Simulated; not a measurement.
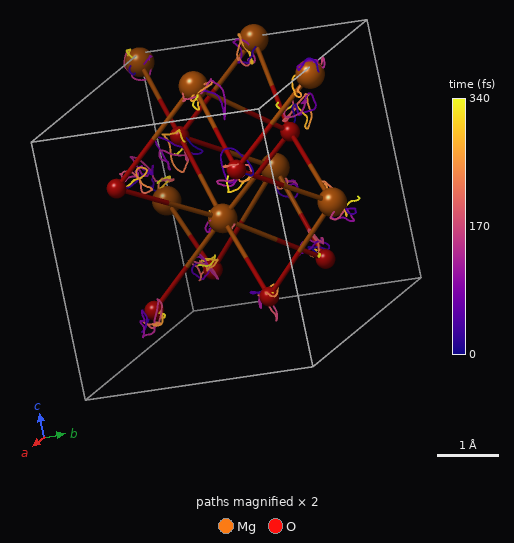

Molecular dynamics of a 16-atom cell of MgO, 340 fs long. It starts from the last geometry of an earlier run, with fresh velocities. Lines trace each atom's path, coloured by time; spheres stand at the starting positions. The excursions are magnified 2 times. Seen slightly off an axis in the reduced simulation cell.

Computed with an electronic-structure code, DFT PBE, scalar-relativistic, plane waves, PAW. Set-up: plane-wave cutoff 420 eV; k-point mesh 2 × 2 × 2; Fermi-Dirac smearing 0.05 eV; low-accuracy preset; Langevin thermostat (NVT); set temperature 650 K; time step 1 fs; friction 0.05 per fs.

The input:
```yaml
accuracy: low
crystal:
  lattice:
    - [0.0, 4.240788, 4.240788]
    - [4.240788, 0.0, 4.240788]
    - [4.240788, 4.240788, 0.0]
  atoms:
    - { symbol: Mg, position: [0.01606047, 0.00180438, -0.02958765] }
    - { symbol: O, position: [0.25973975, 0.26052319, 0.21669088] }
    - { symbol: Mg, position: [0.03408887, 0.00294718, 0.4393282] }
    - { symbol: O, position: [0.26830686, 0.24247951, 0.74018535] }
    - { symbol: Mg, position: [0.00547787, 0.50321901, -0.00805878] }
    - { symbol: O, position: [0.27956163, 0.76057586, 0.19981668] }
    - { symbol: Mg, position: [0.02940293, 0.49135222, 0.50310814] }
    - { symbol: O, position: [0.30265087, 0.73580852, 0.70434816] }
    - { symbol: Mg, position: [0.52384751, -0.00787796, -0.02868042] }
    - { symbol: O, position: [0.75512974, 0.24197517, 0.23129306] }
    - { symbol: Mg, position: [0.53065485, -0.02381193, 0.47898056] }
    - { symbol: O, position: [0.80255519, 0.21546674, 0.72426687] }
    - { symbol: Mg, position: [0.51681184, 0.48050626, -0.01084925] }
    - { symbol: O, position: [0.76435187, 0.7494392, 0.2231756] }
    - { symbol: Mg, position: [0.51846012, 0.48763938, 0.47520239] }
    - { symbol: O, position: [0.78847875, 0.73554988, 0.7260626] }
basis:
  ecutwfc: 420.0
kpoints:
  mp_grid: { grid: [2, 2, 2] }
hamiltonian:
  xc: pbe
scf:
  occupations: { method: fermi_dirac, width: 0.05 }
  lower_state_search: "off"
md:
  timestep: 1
  n_steps: 340
  ensemble: nvt_langevin
  temperature: 650.0
  initial_velocities: maxwell_boltzmann
  seed: 799558
  friction: 0.05
```

Command:
```bash
dft run input.yaml --threads 1 --pin off --max-ram 3072MiB --backend cpu --events-out ev --progress --plain --runs-dir out
```

Q: What do the traces tell about the motion?

A: In the second half of the run the atoms are, in the root-mean-square, this far from where they began (common drift taken out): O 0.17 Å, Mg 0.15 Å. That is small against the typical shortest distance between atoms in the first frame, about 2.0 Å: the atoms vibrate about their sites and the arrangement holds. The mean temperature in the second half is 650 K (standard deviation 142 K). The potential energy in the second half lies on average 23.0 meV per atom above the first frame.

Limits of the set-up: the program's low-accuracy preset was used.

The run took 16 min on 1 thread of Intel(R) Xeon(R) Platinum 8559C (Emerald Rapids), with other jobs on the host, peak memory 0.62 GiB.
